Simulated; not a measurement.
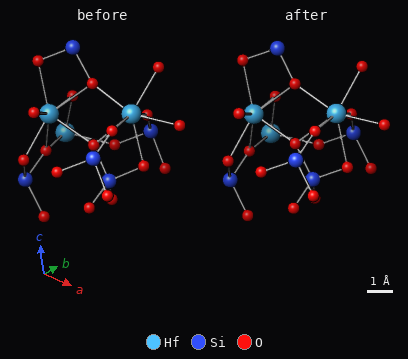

The structure of solid HfSiO₄ (set up in P1) before (left) and after (right) a relaxation, at one scale.

A ball-and-stick model of the atoms within 4.2 Å of the atom that moves most (axes of the cell of the calculation), seen slightly off an axis.

Method: DFT PBE, scalar-relativistic, plane waves, PAW.

Input
```yaml
crystal:
  lattice:
    - [-6.6449050321, 0.0, 0.0]
    - [0.0, -6.6449050321, 0.0]
    - [3.3224525161, 3.3224525161, 9.0224221621]
  atoms:
    - { symbol: Hf, position: [0.6608603081, 0.662221341, 0.3293132806] }
    - { symbol: Hf, position: [0.9947316059, -0.0109668803, 0.0032605977] }
    - { symbol: Hf, position: [0.3394438136, 0.323199523, 0.668443554] }
    - { symbol: Hf, position: [0.7465097023, 0.2411910488, 0.4910536473] }
    - { symbol: Hf, position: [0.0784540298, 0.5833015804, 0.1651520506] }
    - { symbol: Hf, position: [0.4222275088, 0.9275200846, 0.8367828585] }
    - { symbol: Si, position: [0.2468414786, 0.7491353494, 0.5023193912] }
    - { symbol: Si, position: [0.5902056461, 0.0957518035, 0.1740384278] }
    - { symbol: Si, position: [0.913106561, 0.4113634775, 0.8338029186] }
    - { symbol: Si, position: [0.8335076497, 0.8294674909, 0.6590053933] }
    - { symbol: Si, position: [0.158933031, 0.1626853618, 0.332119438] }
    - { symbol: Si, position: [0.5043812111, 0.4913527851, -0.0057108791] }
    - { symbol: O, position: [0.0994067903, 0.2914482509, 0.2142714337] }
    - { symbol: O, position: [0.4468123927, 0.6230756302, 0.874693966] }
    - { symbol: O, position: [0.777861498, 0.9530237757, 0.5436277338] }
    - { symbol: O, position: [0.0029177123, 0.6831829114, 0.3754617449] }
    - { symbol: O, position: [0.3397125096, 0.0194568645, 0.0451685809] }
    - { symbol: O, position: [0.6752071864, 0.3682025958, 0.7127375971] }
    - { symbol: O, position: [0.3843533551, 0.6922434601, 0.3830055708] }
    - { symbol: O, position: [0.6974344801, 0.0134871263, 0.0433896648] }
    - { symbol: O, position: [0.0436554357, 0.3528432054, 0.7085395348] }
    - { symbol: O, position: [0.7755046306, 0.5767844011, 0.54379106] }
    - { symbol: O, position: [0.1148580693, 0.9269297324, 0.215955144] }
    - { symbol: O, position: [0.4380862848, 0.253894501, 0.8797027705] }
    - { symbol: O, position: [0.4132496464, 0.2187390562, 0.4548672229] }
    - { symbol: O, position: [0.7522490237, 0.5522674796, 0.1291252155] }
    - { symbol: O, position: [0.0836986674, 0.898909564, 0.7892634746] }
    - { symbol: O, position: [0.3022482645, 0.6332458638, 0.6121240288] }
    - { symbol: O, position: [0.6450217516, 0.952634513, 0.2832523314] }
    - { symbol: O, position: [0.9747836232, 0.292719412, 0.9570048059] }
    - { symbol: O, position: [0.3140546253, 0.9983999138, 0.6162510976] }
    - { symbol: O, position: [0.6539795488, 0.3230924362, 0.2913028976] }
    - { symbol: O, position: [0.9781412464, 0.6689766321, 0.9544172352] }
    - { symbol: O, position: [0.7086397165, 0.8908445003, 0.7912167902] }
    - { symbol: O, position: [0.0311775008, 0.2293564078, 0.4583743972] }
    - { symbol: O, position: [0.3899688408, 0.5669637455, 0.1164627869] }
basis:
  ecutwfc: 420
  xc_grid: 2
kpoints:
  mp_grid: { grid: [2, 2, 2], shift: [0.0, 0.0, 0.0] }
hamiltonian:
  xc: pbe
scf:
  occupations: { method: gaussian, width: 0.02 }
output:
  forces: true
  stress: false
  eigenvalues: true
relax:
  adjacent_minimum: "off"
  f_tol: 0.03
  max_steps: 25
```

Launched with:
```bash
dft run input.yaml --threads 8 --pin off --max-ram 16384MiB --backend cpu --events-out ev --progress --plain --runs-dir out
```

**Describe what moved and what it gained.**

The largest move is that of O36, 0.12 Å along [−3 −2 1]. Largest moves by element: O 0.12 Å, Hf 0.10 Å, Si 0.10 Å. The lattice vectors keep their values. Near-neighbour distances that change, for instance: Hf5–O36 2.275 → 2.139 Å, Hf2–O33 2.014 → 2.139 Å, Si8–O32 1.542 → 1.638 Å, Hf5–O19 2.361 → 2.277 Å. Bond angles that change, for instance: Hf5–O26–Si12 143.4° → 149.6°, O26–Si12–O36 91.3° → 96.8°, O20–Si8–O32 121.7° → 116.2°. The space group (tolerance 0.01 Å) goes from P1 (No. 1) to I4_1/amd (No. 141). After 3 accepted moves (4 points after the start) the energy has fallen by 2.157 eV per cell of the calculation. The largest force component goes from 4.3 to 0.0014 eV/Å. 1 step only repeated the SCF at the same geometry.

The PBE relaxation behind this (36 atoms in its input) needed 36 s of wall time on 8 threads of Arm Neoverse V1, with a peak memory of 2.8 GiB. The host was shared with other jobs. The program was a development build.
